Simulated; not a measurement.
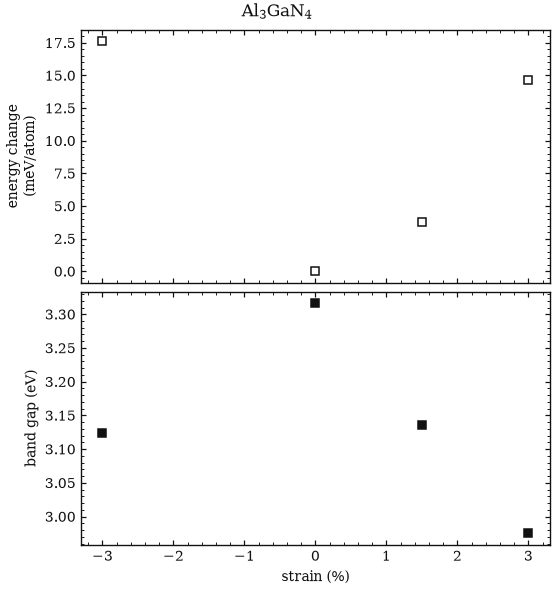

The figure shows the energy change and band gap against strain for Al₃GaN₄, space group P-43m (No. 215).

Cell as given: a = 4.407 Å, b = 4.407 Å, c = 4.407 Å, α = 90.00°, β = 90.00°, γ = 90.00°; 8 atoms.

Method: energy, stress and cell of a relaxed crystal along a series of strains, atoms and what the cell freedom names relaxed within the symmetry; plane waves with PAW datasets, Γ-centred k mesh; energies extrapolated to zero smearing. Level: PBEsol, no spin polarisation.

```tsv
setting	value
wave cutoff	420 eV
k mesh	6×6×6
occupations	Gaussian
smearing width	0.02 eV
strain kind	biaxial in the ab plane
cell freedom	length and tilt of c free
```

The point at strain −1.5 % is left out of the plot. What does the calculation give there?

```json
{"strain (%)": "-1.5", "energy change (meV/atom)": "4.22", "band gap (eV)": "3.222"}
```

Time and hardware: 5 timed runs behind this (inputs of 8 atoms) took 3.3 to 31 s of wall time each (median 28 s), on 2 threads of Arm Neoverse V1 or Intel Xeon at 2.7 GHz. The hosts were shared, so the times are rough. The program was a development build.
